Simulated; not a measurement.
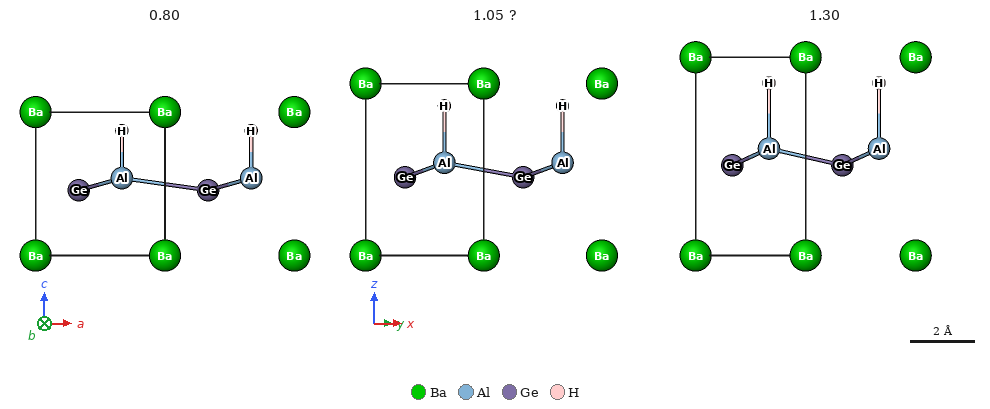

Solid BaAlGeH (P3m1): the ratio of the cell's length along z to its lengths across, counted as 1 for the reference, is changed at fixed volume (a c/a path), with the atoms kept at their fractional coordinates. x, y and z are the Cartesian axes of the input. A ball-and-stick model of the cell of the calculation, repeated 2 × 2 × 1 with one cell outlined, seen along the b axis.

All numbers below come from DFT LDA, scalar-relativistic, plane waves, PAW. Set-up: plane-wave cutoff 420 eV; k-point mesh 9 × 9 × 6; occupations gaussian; smearing width 0.05 eV; no spin polarisation. Energies (free energies at the smearing named) are counted from the cell as listed in its source, which wasn't relaxed.

```
axial ratio over its reference value  ΔE (meV/atom)
                                0.80          176.0
                                0.85           94.0
                                0.92           25.5
                                0.96            6.6
                                1.00            0.0
                                1.05              ?
                                1.10           28.5
                                1.20          108.6
                                1.30          228.7
```

Estimate the missing energy from the other rows, and compare with the calculation.

Answer. A straight line between the two neighbours gives 14.3 meV/atom. A cubic through the four nearest rows (0.96, 1.00, 1.10, 1.20) gives, with Lagrange weights, (−0.2790)(6.6) + (0.8437)(0.0) + (0.4821)(28.5) + (−0.0469)(108.6) = 6.8 meV/atom. The calculation gives 6.9 meV/atom, so the cubic is 0.1 meV/atom too low and the straight line 7.4 meV/atom too high, as the curve bends upwards here.

The whole profile:

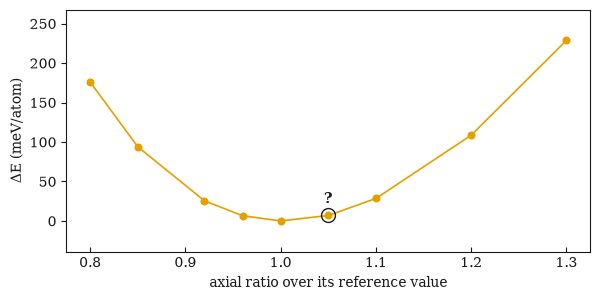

Run times: 9 of the runs behind this (LDA single point; inputs of 4 atoms) needed 7.6 to 8.9 s of wall time each (median 8.6 s), on one thread (processor not recorded). The program was a development build.
